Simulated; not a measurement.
## BN: 5 runs along one coordinate

System: BN (2 atoms in the cell).
Method: DFT r2SCAN, scalar-relativistic, plane waves, PAW, no spin polarisation.

The 5 runs differ only in the geometry, by a strain of the cell at fixed fractional positions. Against run 3, the strain is εxx = η and εyy = η. The structure derives from a Materials Project entry.

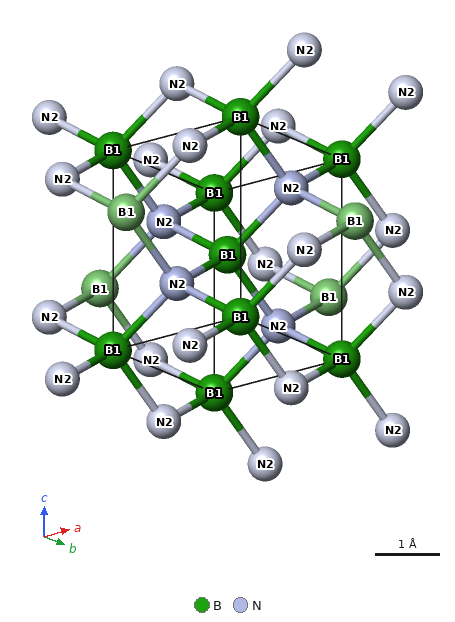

Figure 1. The structure of run 3 (ball-and-stick view of the cell 2 times as large as that of the calculation, set on its symmetry axes, seen at an oblique angle; neighbours outside the cell are drawn fainter; atoms are numbered from 1 in the order of the input). An atom can appear more than once, as a periodic image.

### Input of run 3
```yaml
crystal:
  lattice:
    - [0.0, 1.8048137551, 1.6604286547]
    - [1.8048137551, 0.0, 1.6604286547]
    - [1.8048137551, 1.8048137551, 0.0]
  atoms:
    - { symbol: B, position: [0.0, 0.0, 0.0] }
    - { symbol: "N", position: [0.75, 0.75, 0.75] }
basis:
  ecutwfc: 500
kpoints:
  mp_grid: { grid: [12, 12, 12] }
hamiltonian:
  xc: r2scan
scf:
  occupations: { method: gaussian, width: 0.05 }
output:
  forces: true
  stress: true
  eigenvalues: true
```

Command:
```bash
dft run input.yaml --threads 2 --pin off --max-ram 5120MiB --backend cpu --events-out ev --progress --plain --runs-dir out
```

Lattice vectors (Å) and fractional positions of run 3:
```
   0.000000    1.804814    1.660429
   1.804814    0.000000    1.660429
   1.804814    1.804814    0.000000
B   0.000000  0.000000  0.000000
N   0.750000  0.750000  0.750000
```

Run 4 differs from it as follows:
```diff
-    - [0.0, 1.8048137551, 1.6604286547]
-    - [1.8048137551, 0.0, 1.6604286547]
-    - [1.8048137551, 1.8048137551, 0.0]
+    - [0.0, 1.8770063053, 1.6604286547]
+    - [1.8770063053, 0.0, 1.6604286547]
+    - [1.8770063053, 1.8770063053, 0.0]
```

### Results, with one run withheld

```csv
run,strain parameter η (%),"free energy per atom, from the lowest run given (meV)",pressure (GPa),gap on the mesh (eV)
1,−8.0000,412.22,153.49,5.29
2,−4.0000,125.12,87.04,4.32
3,0.0000,0.00,37.83,3.60
4,4.0000,?,?,?
5,8.0000,106.82,−24.57,2.68
```

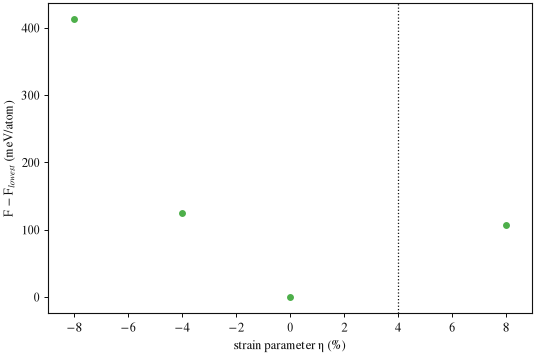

Figure 2. Free energy per atom of the runs given; the dotted line marks run 4.

What should run 4 give?

A quadratic polynomial in the coordinate, fitted to the 4 runs given, misses them by at most 9.37 meV per atom. With x = η + 1.0000, it reads F = 15.911 − 27.088 x + 4.1465 x² (meV per atom). At run 4 it gives −15.87 meV per atom, and the run itself gives 2.99. The fit has its minimum at η = 2.2664 %. The fit misses that run by 18.86 meV per atom. The gap on the mesh goes, without turning, from 5.29 eV in run 1 to 2.68 eV in run 5; run 4 has 3.06 eV. These are gaps of this functional on this mesh, which can miss the band edges; they aren't the measured gap.

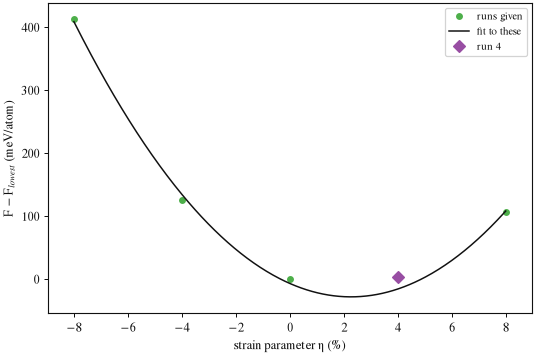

Figure 3. The fit and the withheld run.

### Output, shortened to warnings, some set-up lines, iterations and results (run 4)
```
Basis set: ecut = 500 eV, 307 PW (Γ), exchange–correlation on 80×80×80 points (64 copies of the dense FFT grid, shifted against one another)
Symmetry: 8 space group operations
k-points: 163 of 1728 (time reversal used)
Initial density: superposition of atomic densities (neutral atoms: chi_scale 0, normalization atom), corrected by the library's trained network
[...]
SCF iter   1: F=—  HF=-543.702552 eV  |F-HF|=—  |Δ(HF+E_count)|=         —  Δρ=1.17e-2  dr2=1.21e-2  dr2_τ=3.27e-1  ethr=1.77e-3  ⟨swp⟩=4.6  Hψ=8649  notcnv=0
SCF iter   2: F=—  HF=-543.794974 eV  |F-HF|=—  |Δ(HF+E_count)|=   9.24e-2  Δρ=6.56e-3  dr2=1.87e-3  dr2_τ=2.20e-4  ethr=1.51e-4  ⟨swp⟩=2.0  Hψ=3912  notcnv=0
SCF iter   3: F=—  HF=-543.795170 eV  |F-HF|=—  |Δ(HF+E_count)|=   1.97e-4  Δρ=1.51e-3  dr2=9.88e-5  dr2_τ=2.83e-5  ethr=2.34e-5  ⟨swp⟩=2.0  Hψ=1705  notcnv=0
SCF iter   4: F=—  HF=-543.795182 eV  |F-HF|=—  |Δ(HF+E_count)|=   1.21e-5  Δρ=1.59e-4  dr2=1.54e-6  dr2_τ=1.76e-7  ethr=1.23e-6  ⟨swp⟩=2.0  Hψ=1947  notcnv=0
SCF iter   5: F=—  HF=-543.795182 eV  |F-HF|=—  |Δ(HF+E_count)|=   1.54e-8  Δρ=6.21e-5  dr2=3.67e-7  dr2_τ=1.73e-8  ethr=1.92e-8  ⟨swp⟩=2.5  Hψ=1942  notcnv=0
SCF iter   6: F=-543.795182 eV  HF=-543.795182 eV  |F-HF|=2.57e-9  |Δ(HF+E_count)|=   4.72e-9  Δρ=1.07e-5  dr2=9.62e-9  dr2_τ=2.23e-10  ethr=1.25e-9  ⟨swp⟩=5.0  Hψ=6521  …
SCF 1 converged in 6 iterations: F = -543.795182 eV  dr2 = 9.62e-9
SCF converged after 6 iterations
Free energy (F): -543.795182 eV
Harris-Foulkes:  -543.795182 eV  (|F-HF|=2.57e-9)
Internal energy: -543.795182 eV  (E = F + TS)
E sigma→0 (E₀):  -543.795182 eV
Fermi energy:    13.396696 eV
--- Per-component energies (eV) ---
  E_band       = 23.335135
  E_kinetic    = 186.252656
  E_local      = -172.821825  (includes V_loc(G=0)·N_el)
  E_nonlocal   = 55.906492
  E_hartree    = 48.994437
  E_xc         = -92.360950
  E_vxc        = -127.835448  (∫ρ·V_xc dr)
  E_paw        = -209.477394  (= ΣΔE_a)
  E_vpaw       = -23.154080  (= ΣTr[D̂ρ^β])
  E_aug_tail   = 0.000017  (compensation charges beyond the density's cutoff)
  E_vtau       = 6.999558  (kinetic-family band-sum trace: ∫τ·v_τ [+ j·A + Jᵃ·Aᵃ] dr)
  E_ewald      = -360.240610
  E_core_change = -0.048007  (= ΣΔE_core)
  E_smearing   = -0.000000  (= −TS)
  E_closure    = -0.000000  (closes the sum)
  Σ components = -543.795182   (vs F -543.795182, Δ=0.00e0)
--- Forces (eV/Å), atoms counted from 1 ---
  atom   1  B     -0.00000000     0.00000000     0.00000000
  atom   2  N      0.00000000    -0.00000000     0.00000000
  max |Σ_I F_I| component: 3.61e-16 eV/Å
--- Stress (GPa, compression-positive) ---
      -20.469646       0.000000       0.000000
       -0.000000     -20.469646       0.000000
       -0.000000       0.000000      45.937403
  P = ⅓ Tr σ = 1.6660 GPa (16.660 kbar)
```

Timing: 5 timed runs behind this (r2SCAN single point; inputs of 2 atoms) took 1.5 to 3.3 s of wall time each (median 2.1 s), on 2 threads of virtual AMD Turin (Zen 5). The hosts were shared with other jobs. The program was a development build.
